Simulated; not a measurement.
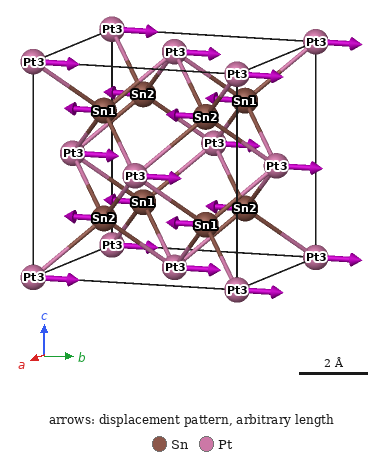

Lattice vibrations of crystalline Sn2Pt, space group Fm-3m (No. 225), at the zone centre. The optical levels lie at 130 (×3), 143 (×3) cm⁻¹. One mode is drawn. The purple arrows give the relative displacements of the atoms. Style: ball-and-stick. Shown: the conventional cell (4 times the calculation's cell), slightly off an axis. Lengths and directions refer to the drawn axes.

All numbers below come from an electronic-structure code, DFT PBEsol, scalar-relativistic, plane waves, PAW. Settings: plane-wave cutoff 420 eV; k-point mesh 12 × 12 × 12; occupations fermi dirac; smearing width 0.15 eV; no spin polarisation.

The frequencies depend somewhat on the k-mesh and the smearing.

Question: Which of these frequencies is the drawn mode's?

Answer: The level at 130 cm⁻¹. This is the T₁u mode (triply degenerate; one member of the set is drawn), the lowest optical level, infrared-active by symmetry. The Pt sublattice moves against the Sn sublattice, along b; the kinetic energy is shared as Pt 55 %, Sn 45 %. In this calculation the crystal has no gap, so free carriers would screen its infrared response.

A run of the PBEsol phonon calculation behind this took 99 s of wall time on one thread of Arm Neoverse V1, with a peak memory of 1.2 GiB. Launch command: `dft run input.yaml --threads 1 --pin off --max-ram 3072MiB --backend cpu --events-out ev --progress --plain --runs-dir out`. The host was shared, and the program was a development build.
